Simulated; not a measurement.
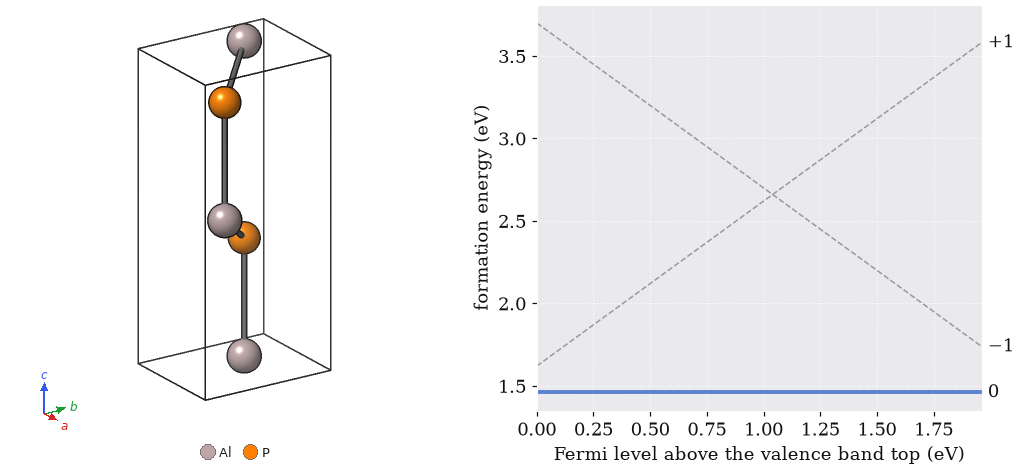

The figure shows the formation energy of each charge state against the Fermi level for substitution (removed P, added Sb) in AlP. The thick line follows the lowest charge state; the axis spans the host's computed gap. The cell is drawn beside the plot.

Cell as given: a = 3.888 Å, b = 3.888 Å, c = 6.381 Å, α = 90.00°, β = 90.00°, γ = 120.00°; 4 atoms.

Computed with an electronic-structure code: charge states of a point defect in a periodic supercell, each relaxed, energies over the elements' standard states with the Fermi level at the host's valence band top, point-charge and potential alignment terms added, no band filling term, levels over that top; plane waves with PAW datasets; energies extrapolated to zero smearing. Level: PBE, allowed.

- host atoms in supercell: 48
- wave cutoff: 420 eV
- k mesh: 2×2×2
- occupations: Gaussian
- smearing width: 0.01 eV
- k shift: (0.5, 0.5, 0.5) (mesh steps)
- start displacement: 0 Å
- defect kind: substitution
- removed element: P
- added element: Sb
- defect place: (0.3333, 0.6667, 0.375) (fraction of the host cell vector)
- host gap: 1.962 eV
- static dielectric xx yy zz: (10.22, 10.22, 10.99)

### At which Fermi levels does the stable charge change?

Of the charges run, 0 is the lowest at every Fermi level in the gap, so no transition level between them lies inside it.

### Which charge is stable in p-type, intrinsic and n-type conditions?

Of the charges run, the lowest is 0 at the valence band top, 0 at mid-gap and 0 at the conduction band bottom, 1.96 eV higher.

Note: bands overlap; charged cell in a neutralising background; coarse k mesh; fractional moment from partly filled bands; narrow smearing for a metal; small supercell; starting moments lost; symmetry that the supercell leaves at the site kept.

The computed values:

```
charge  formation energy with the Fermi level at the valence band top (eV)
    +1                                                                1.62
     0                                                                1.46
    -1                                                                3.70
```

Wall-clock times with 48 atoms in the input: PBE single point, 4.6 s; PBE relaxation (3 runs), 25 to 52 s each. They ran on 4 threads of Intel Xeon 6975P-C (Granite Rapids). Launch command: `dft run input.yaml --threads 4 --pin off --max-ram 6144MiB --backend cpu --events-out ev --progress --plain --runs-dir out`. Each time covers all that its run computed. The machines were shared, and the program was a development build.
